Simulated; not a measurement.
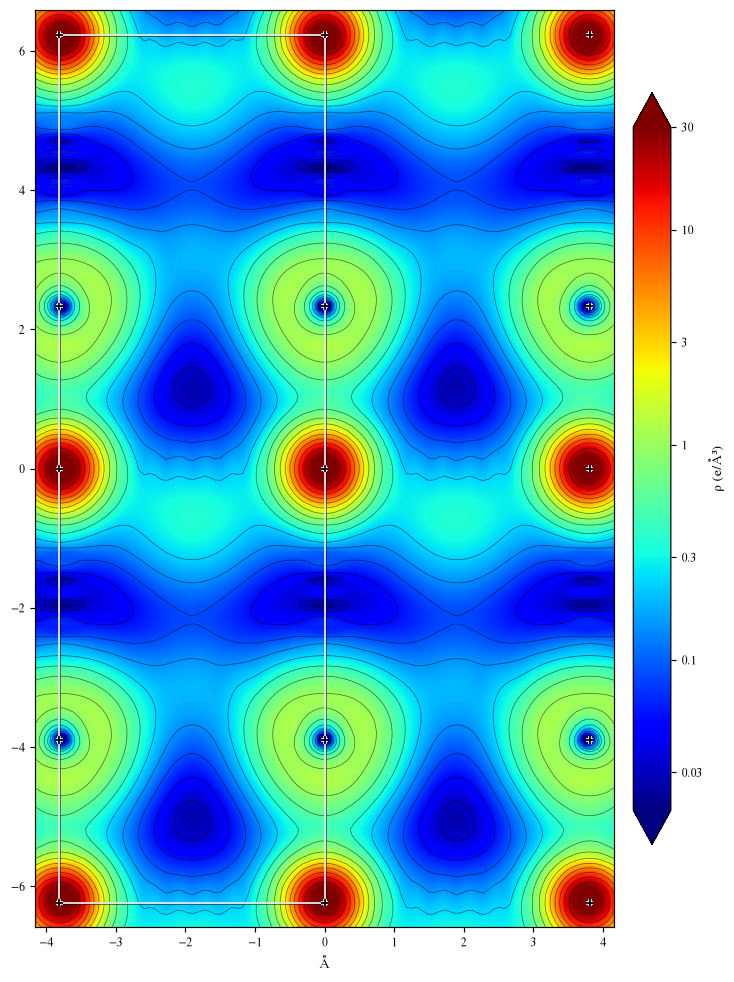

The valence charge density (pseudo) on a plane through atoms (crosses mark nuclei in the plane).

Method: DFT, dielectric-dependent PBE0 (fraction 1/eps_inf of PBE), plane waves, PAW.

Candidates:
A. ZnS, a = 3.81 Å, b = 3.81 Å, c = 12.47 Å, α = 90.00°, β = 90.00°, γ = 120.00°. Space group P6₃mc; a cell that goes back to a database of computed crystals (as listed there, or changed since), not necessarily the ambient phase; started from the database structure prototype, which need not be the ambient phase.
B. CdSe, a = 6.14 Å, b = 6.14 Å, c = 6.14 Å, α = 90.00°, β = 90.00°, γ = 90.00°. Space group F-43m; a cell that goes back to a database of computed crystals (as listed there, or changed since), not necessarily the ambient phase; started from the database structure prototype, which need not be the ambient phase.

> Which system is this?

Candidate A: ZnS on the (010) plane of the conventional cell, which holds Zn and S. Zn–S (2.33 Å): the density is about 0.51 e/Å³ at the midpoint.

Timing: of two timed runs behind this (inputs of 2 to 8 atoms), the shorter needed 69 s of wall time and the longer 3.2 min, on one NVIDIA H100 GPU, with 2 threads of AMD EPYC 7R13 (Zen 3). The hosts were shared with other jobs. The program was a development build.
